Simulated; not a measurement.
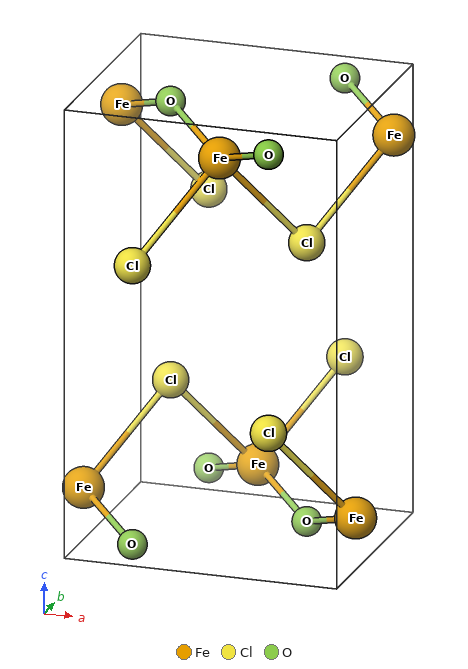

Ball-and-stick representation of a periodic structure, projected slightly off an axis. The lines enclose the cell (the run's own, in a reduced setting); boundary atoms appear with their images.

```cif
data_structure
_symmetry_space_group_name_H-M 'P 1'
_symmetry_Int_Tables_number 1
_cell_length_a 5.0515
_cell_length_b 5.0515
_cell_length_c 7.9680
_cell_angle_alpha 90.000
_cell_angle_beta 90.000
_cell_angle_gamma 97.723
_cell_volume 201.48
loop_
_atom_site_label
_atom_site_type_symbol
_atom_site_fract_x
_atom_site_fract_y
_atom_site_fract_z
_atom_site_occupancy
Fe1 Fe 0.00000 0.75000 0.88432 1
Fe2 Fe 0.50000 0.25000 0.88432 1
Fe3 Fe 0.00000 0.25000 0.11568 1
Fe4 Fe 0.50000 0.75000 0.11568 1
Cl1 Cl 0.25000 0.00000 0.66997 1
Cl2 Cl 0.75000 0.50000 0.66997 1
Cl3 Cl 0.25000 0.50000 0.33003 1
Cl4 Cl 0.75000 0.00000 0.33003 1
O1 O 0.25000 0.00000 0.04832 1
O2 O 0.75000 0.50000 0.04832 1
O3 O 0.25000 0.50000 0.95168 1
O4 O 0.75000 0.00000 0.95168 1
```

Electronic-structure method: DFT, PAW plane waves, r2SCAN. Parameters: an energy cutoff of 500 eV, k-points about 0.31 Å⁻¹ apart, Fermi-Dirac smearing of 0.1 eV, collinear spins.

Q: What moments result, and how are they ordered?

A: In the lowest state found: antiferromagnetic (within this cell). Site moments: 2 Fe +3.8 μB and 2 Fe −3.8 μB. The net spin moment of the whole cell is 0.0 μB.

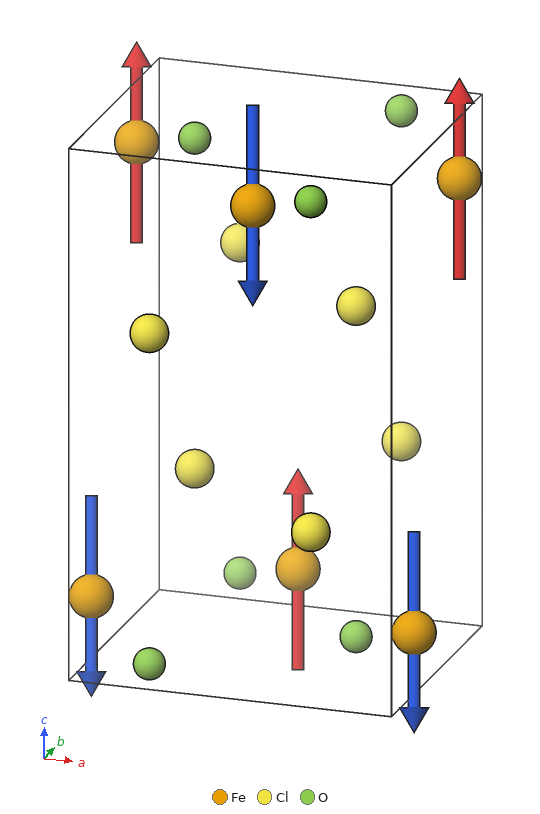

Arrows are the site magnetic moments above 0.25 μB (those induced on non-metal atoms are left out); longer means larger, and red and blue are up and down (without spin-orbit coupling the axis itself is arbitrary).

The picture shows a structure as deposited in the Crystallography Open Database, scaled to 102.0 % of the listed volume; the geometry isn't optimised. It was run through an electronic-structure code as a DFT input.

Run time: the run behind this (12 atoms in its input) needed 4.3 min on 2 threads (processor not recorded). The program was a development build.
